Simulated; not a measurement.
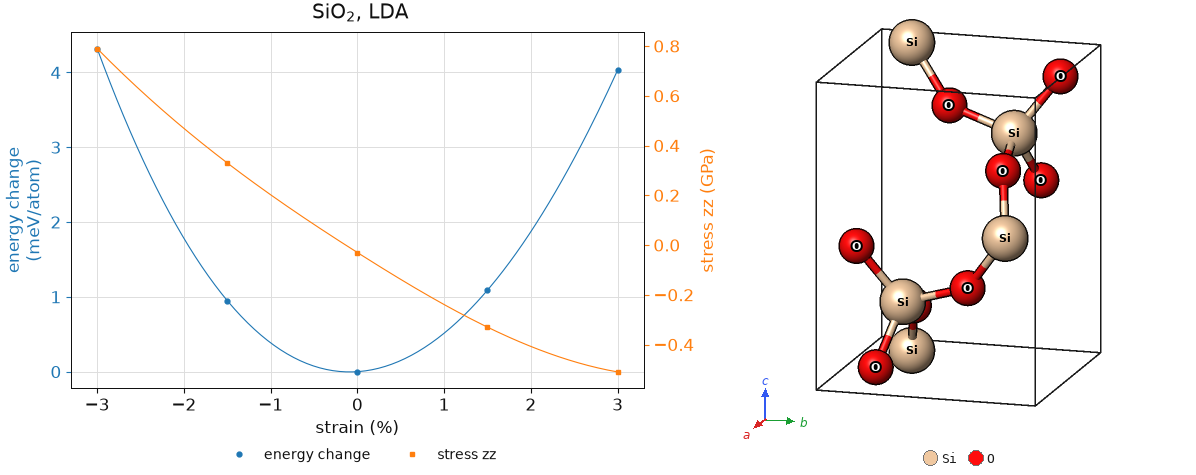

Figure. Energy change and stress zz against strain for SiO₂, space group P4_32_12 (No. 96). The cell is drawn beside the plot.

The energy rises on both sides of the starting structure, which is therefore the lowest of these points. The energy change is 4.32 meV/atom at strain −3.0 % and 4.03 meV/atom at 3.0 %; the lowest computed point is at strain 0.0 % (0.00 meV/atom). The stress zz falls from 0.79 GPa at strain −3.0 % to −0.51 GPa at 3.0 %, and changes sign near −0.1 %.

Method: energy, stress and cell of a relaxed crystal along a series of strains, atoms and what the cell freedom names relaxed within the symmetry; stress is positive in compression; plane waves with PAW datasets, Γ-centred k mesh; energies extrapolated to zero smearing. Level: LDA, no spin polarisation.

- wave cutoff: 420 eV
- k mesh: 6×6×4
- occupations: Gaussian
- smearing width: 0.02 eV
- strain kind: isotropic
- cell freedom: cell held, all vectors scaled

Cell as given: a = 4.948 Å, b = 4.948 Å, c = 6.878 Å, α = 90.00°, β = 90.00°, γ = 90.00°; 12 atoms.

Wall times with 12 atoms in the input: LDA single point, 6.1 s on 2 threads of Intel Xeon 6975P-C (Granite Rapids); LDA relaxation (4 runs), 20 to 22 s each on 2 threads of virtual AMD Turin (Zen 5). Each time covers all that its run computed. The hosts were shared, and the program was a development build.
